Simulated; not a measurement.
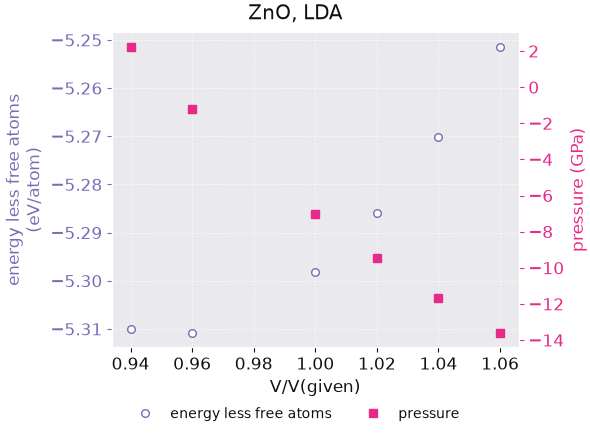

The picture above shows the energy less free atoms and pressure against V/V(given) for ZnO, space group P6_3mc (No. 186).

Structure:
```
CELL_PARAMETERS angstrom
3.24940 0.00000 0.00000
-1.62470 2.81406 0.00000
0.00000 0.00000 5.20380
ATOMIC_POSITIONS crystal
Zn 0.33333 0.66667 0.00000
Zn 0.66667 0.33333 0.50000
O 0.33333 0.66667 0.38210
O 0.66667 0.33333 0.88210
```

How it was computed, with an electronic-structure code: periodic Kohn-Sham DFT of a crystal at fixed atoms, scaled to the stated factor times the given cell; pressure positive in compression, energy less spherical unpolarised free atoms. Level: LDA.

```tsv
setting	value
method	all-electron LAPW
relativity	scalar
k mesh	11×11×6
occupations	Fermi–Dirac
smearing width	0.02 eV
basis error target	0.5 (meV/atom)
nucleus	Gaussian
```

V(given) is 11.90 Å³/atom.

The points at V/V(given) 0.98, 0.99 and 1.01 are left out of the plot. What values does the calculation give there?

```json
{"V/V(given)": "0.98", "energy less free atoms (eV/atom)": "-5.3067", "pressure (GPa)": "-4.3"}
{"V/V(given)": "0.99", "energy less free atoms (eV/atom)": "-5.3030", "pressure (GPa)": "-5.7"}
{"V/V(given)": "1.01", "energy less free atoms (eV/atom)": "-5.2925", "pressure (GPa)": "-8.3"}
```

Caveats: shape and atomic fractions are frozen while scaling, which makes layered, chain and framework solids too stiff.

Run times: 9 timed runs behind this (inputs of 4 atoms) took 1.8 to 2.2 min of wall time each (median 1.9 min), on one thread of Arm Neoverse V2. Launch command: `dft run input.yaml --threads 1 --pin off --max-ram 6144MiB --backend cpu --events-out ev --progress --plain --runs-dir out`. The hosts were shared with other jobs. The program was a development build.
